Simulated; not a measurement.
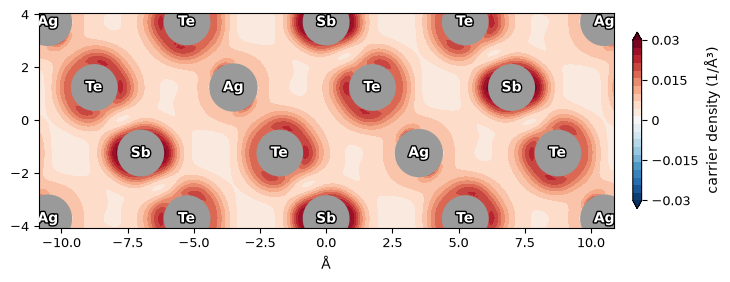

AgSbTe2. Where the hole sits when 0.25 electron is taken from the 4-atom cell of the calculation (uniform compensating background, atoms fixed); the change of density for each carrier, counted positive where the carrier is: a map on the (110) plane of the conventional cell, with grey discs over the atomic cores. Cores are masked to 0.9 Å (Ag), 0.9 Å (Sb) and 0.9 Å (Te).

Space group R-3m; not relaxed (largest force 0.6 eV/Å); the calculation finds a residual pressure of about 2 GPa at this fixed cell.

Method: DFT PBE, scalar-relativistic, plane waves, PAW.

Core electrons are frozen (PAW), so the fields are smoothed inside the atomic spheres.

Question: Where does the doped charge go?

Answer: Summed over atomic cells sized by the Bader volumes, the hole divides as Te about 60 %, Sb about 20 % and Ag about 20 %; these cells fill 20 % (Ag), 20 % (Sb) and 60 % (Te) of the volume, so no element is strongly preferred.
- Over the whole cell, outside the cores, it is densest at the edge of the masked core of Sb.
- The counter-flow of charge adds up to under 0.1 e for each carrier.
- These are shares of the net change, screening included; the states that take the carrier can be more concentrated.
- This is very heavy doping, far beyond the dilute limit.

Time and hardware: of two timed runs behind this (inputs of 4 atoms), the shorter took 39 s of wall time and the longer 42 s, on one thread of Arm Neoverse V1. Launch command: `dft run input.yaml --threads 1 --pin off --max-ram 2560MiB --backend cpu --events-out ev --progress --plain --runs-dir out`. The hosts were shared, so the times are rough. The program was a development build.
